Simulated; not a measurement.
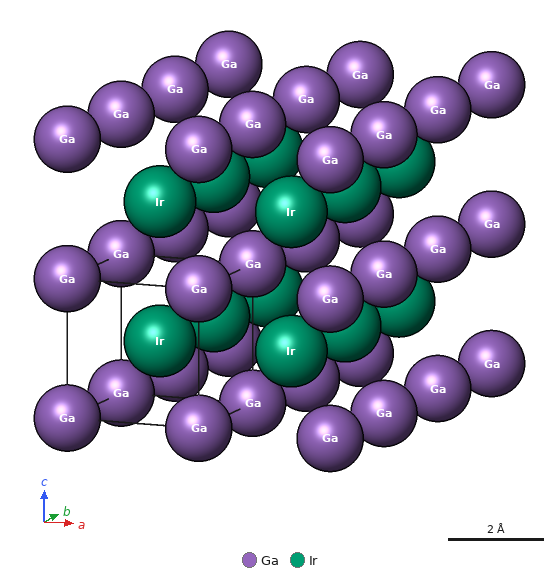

This is a symmetric starting cell of GaIr. A spheres-only model of the cell of the calculation, repeated 2 × 3 × 2 with one cell outlined, seen slightly off an axis.

Method: DFT PBEsol, scalar-relativistic, plane waves, PAW. Set-up: plane-wave cutoff 420 eV; k-point mesh 14 × 14 × 14; occupations gaussian; smearing width 0.1 eV; no spin polarisation.

The variant: All lengths are scaled by −0.7 % (volume −2.2 %), the atoms keeping their fractional coordinates. No relaxation follows. The starting cell wasn't computed here and needn't be at equilibrium, so the pressure needn't be due to the change alone.

> What is the effect?

The pressure is 10.1 GPa (not all of it need come from the change, since the unchanged cell can be under pressure at this level too). All forces vanish by symmetry. Among the bonded contacts that change: Ga–Ir 2.602 → 2.582 Å. The space group stays Pm-3m (No. 221).

The PBEsol single point behind this (2 atoms in its input) took 1.8 s of wall time on one thread (processor not recorded). The command was `dft run input.yaml --threads 1 --pin off --max-ram 1331MiB --backend cpu --events-out ev --progress --plain --runs-dir out`. The program was a development build.
